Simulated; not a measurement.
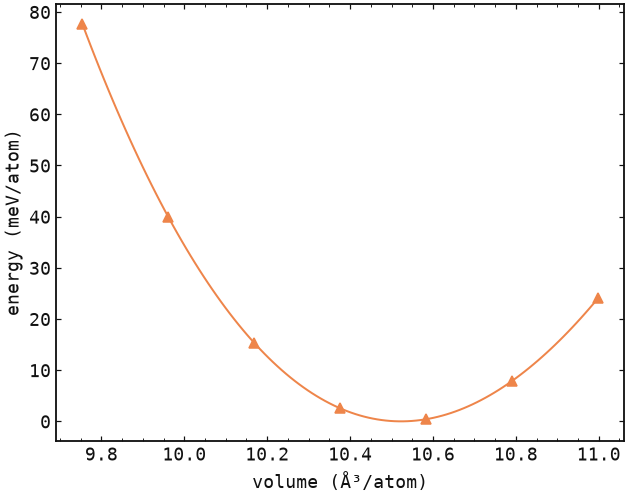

The figure shows the energy against volume for WC, space group P-6m2 (No. 187).

Starting cell:
```cif
data_structure
_symmetry_space_group_name_H-M 'P 1'
_symmetry_Int_Tables_number 1
_cell_length_a 2.9065
_cell_length_b 2.9065
_cell_length_c 2.8366
_cell_angle_alpha 90.000
_cell_angle_beta 90.000
_cell_angle_gamma 120.000
_cell_volume 20.75
loop_
_atom_site_label
_atom_site_type_symbol
_atom_site_fract_x
_atom_site_fract_y
_atom_site_fract_z
_atom_site_occupancy
W1 W 0.00000 0.00000 0.00000 1
C1 C 0.66667 0.33333 0.50000 1
```

Computed with an electronic-structure code: plane-wave DFT, no spin polarisation; energies at scaled volumes of the given cell, shape and fractions fixed, counted from the fit's minimum, third-order Birch-Murnaghan fit. Level: PBE.

k mesh 10×10×9; occupations Fermi–Dirac; smearing width 0.05 eV; potentials built-in PAW; wave cutoff 420 eV; density cutoff 1680 eV.

From this curve and the settings, what does the calculation give for the pressure at the same points?

The pressure falls from 34.59 GPa at volume 9.75 Å³/atom to −15.59 GPa at 11.00 Å³/atom, and changes sign near 10.52 Å³/atom.

```csv
volume (Å³/atom),pressure (GPa)
9.75,34.59
9.96,23.91
10.17,14.28
10.38,5.60
10.58,-2.21
10.79,-9.26
11.00,-15.59
```

Note: the atomic fractions, and in a volume scan the shape, are frozen while scaling, which makes layered, chain and framework solids too stiff.

Time and hardware: the PBE equation of state behind this (2 atoms in its input) needed 8.8 s of wall time on 2 threads of Arm Neoverse V1. The host was shared with other jobs. The program was a development build.
